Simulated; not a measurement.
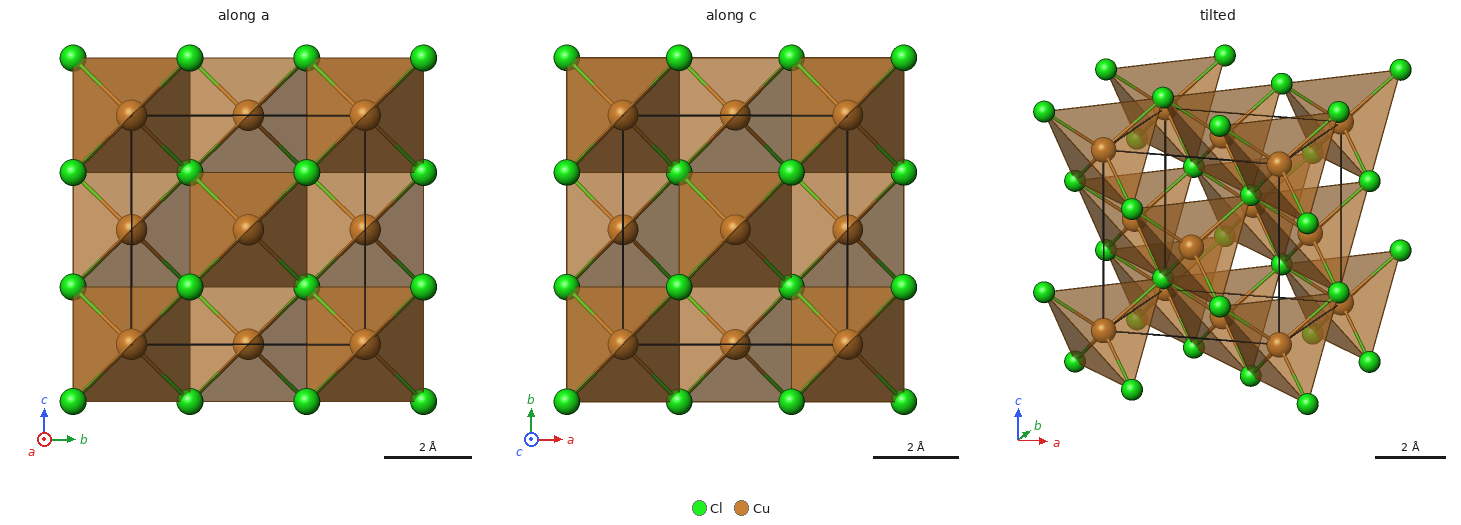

Polyhedral representation of a periodic structure, projected along the a axis, along the c axis and slightly off an axis. Lines trace the edges of the drawn cell (a repeat of the simulation cell). Some atoms of the next cells are drawn as well.

Caption:

- It has the composition CuCl.
- Strictly the space group is I-4m2 (No. 119, within 0.01 Å). It is a distorted form of a face-centred cubic structure, space group F-43m (No. 216) within 0.25 Å: zinc blende (sphalerite type).
- With Z = 4, the cell contains 4 Cu, 4 Cl.
- The polyhedra are CuCl4 tetrahedra; they share corners.
- The Cl atoms are each bonded to four Cu in a tetrahedral arrangement at about 2.3 Å. Cu is coordinated by four Cl in a tetrahedral arrangement at about 2.3 Å.
- The bonds build a three-dimensional framework.

Its origin is a structure as deposited in the Crystallography Open Database. The cell was then strained or its atoms displaced on purpose. An electronic-structure calculation with the program was run on it.

Run time: the run behind this (2 atoms in its input) took 12 s on one thread of Arm Neoverse V1, with a peak memory of 0.4 GiB. Command: `dft run input.yaml --threads 1 --pin off --max-ram 3072MiB --backend cpu --events-out ev --progress --plain --runs-dir out`. The host was shared with other jobs. The program was a development build.
